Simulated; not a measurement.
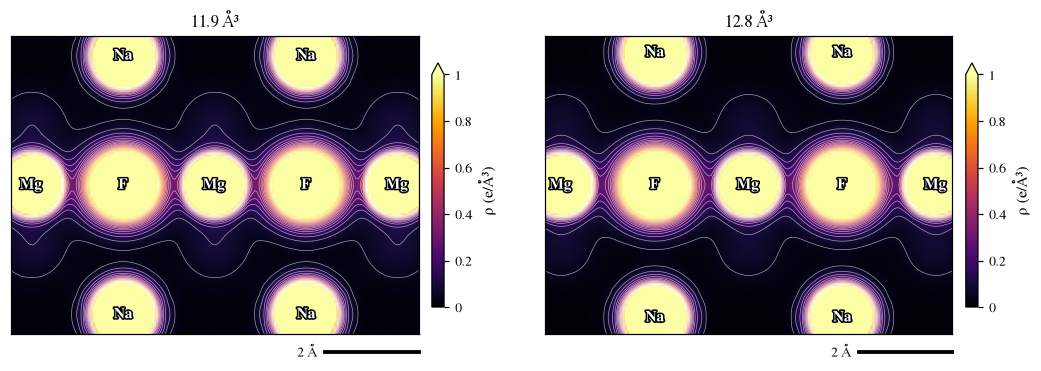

NaMgF3. The valence charge density (pseudo) of cells scaled evenly to different volumes (given per atom above each panel), on the (101) plane of each (indices in the axes of the cell below), at one length scale and on one colour scale.

A structure from a database of computed crystals, not necessarily the ambient phase.

Theory: Kohn-Sham DFT of a periodic cell, PBEsol, built-in PAW.

The largest cell:

```
Mg Na F
1.0
     4.00283    0.00000    0.00000
     0.00000    4.00283    0.00000
     0.00000    0.00000    4.00283
Mg Na F
1 1 3
Direct
  0.50000 0.50000 0.50000
  0.00000 0.00000 0.00000
  0.00000 0.50000 0.50000
  0.50000 0.00000 0.50000
  0.50000 0.50000 0.00000
```

| volume (Å³/atom) | Mg–F contact in the plane (Å) | ρ at its midpoint (e/Å³) | pressure (GPa) | gap on the mesh (eV) | 
| --- | --- | --- | --- | --- |
| 11.93 | 1.954 | 0.382 | 0.0 | 6.03 | 
| 12.58 | 1.989 | ? | ? | ? | 
| 12.83 | 2.001 | 0.345 | −4.6 | 5.70 | 

**Estimate the missing row, and compare with the calculation.**

Over the known rows ln ρ falls by 2.17 per Å of Mg–F distance (the line through the two), which gives 0.354 e/Å³ at 1.989 Å; the calculation gives 0.350 e/Å³. For the pressure, a straight line in volume between the neighbouring rows gives −3.3 GPa; the calculation gives −3.5. For the gap on the mesh, a straight line in volume between the neighbouring rows gives 5.79 eV; the calculation gives 5.79.

Wall times with 5 atoms in the input: PBEsol single point (2 runs), 1.6 s each; PBEsol cell relaxation, 8.2 s. They ran on one thread of Intel Xeon at 2.3 GHz. Launch command: `dft run input.yaml --threads 1 --pin off --max-ram 3584MiB --backend cpu --events-out ev --progress --plain --runs-dir out`. The times give a sense of scale, and aren't a controlled comparison. The hosts were shared with other jobs. The program was a development build.
